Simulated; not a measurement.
System: NaI.

```yaml
crystal:
  lattice:
    - [3.23640, 0.00000, -3.23640]
    - [0.00000, 6.47280, 0.00000]
    - [3.23640, 0.00000, 3.23640]
  atoms:
    - { symbol: Na, position: [0.50000, 0.50000, 0.43820] }
    - { symbol: Na, position: [0.00000, 0.00000, 0.93820] }
    - { symbol: I, position: [0.50000, 0.00000, 0.50000] }
    - { symbol: I, position: [0.00000, 0.50000, 0.00000] }
```

Space group Imm2; changed on purpose from its base cell (atom 1 (Na) moved by (-0.200, -0.200) A along x and z).

Computed with DFT PBE, scalar-relativistic, plane waves, PAW.

> What can the converged valence pseudo-density and electron localisation function tell about the bonding?

Na–I (3.04 Å): ρ at the midpoint is about 0.17 e/Å³; the ELF peaks at about 0.80 in the valence shell of I, 1.3 Å from its nucleus, and falls to about 0 next to Na; an ionic contact with no shared pair.
Na–I (3.44 Å): ρ at the midpoint is about 0.09 e/Å³, with its minimum of 0.04 e/Å³ about 1.3 Å from Na; the ELF peaks at about 0.80 in the valence shell of I, 1.4 Å from its nucleus, and falls to about 0 next to Na; a closed-shell, largely ionic contact.

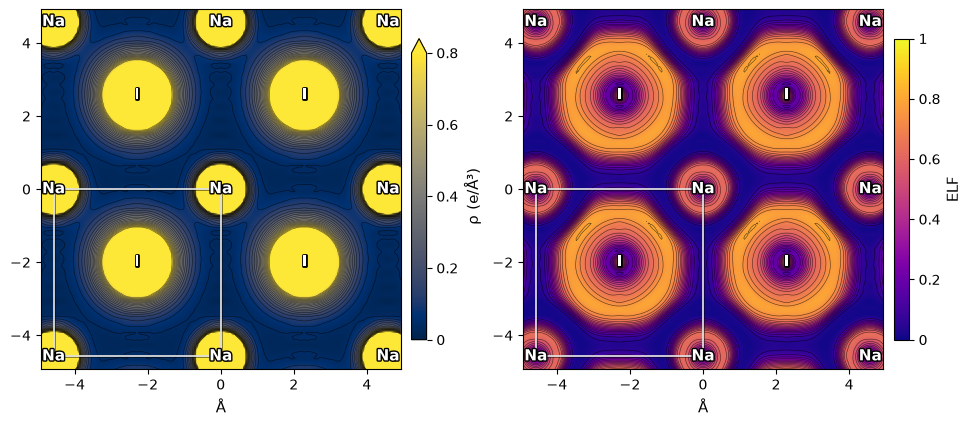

Computed valence pseudo-density and electron localisation function on the (010) plane of the conventional cell, in this order. 

The density is the valence pseudo-density of a PAW calculation; it isn't the true density close to the nuclei.

Cost: the PBE single point behind this (2 atoms in its input) took 6.9 s (wall time) on one thread of Arm Neoverse V2, with a peak memory of 0.35 GiB. Launch command: `dft run input.yaml --threads 1 --pin off --max-ram 2560MiB --backend cpu --events-out ev --progress --plain --runs-dir out`. The host was shared with other jobs. The program was a development build.
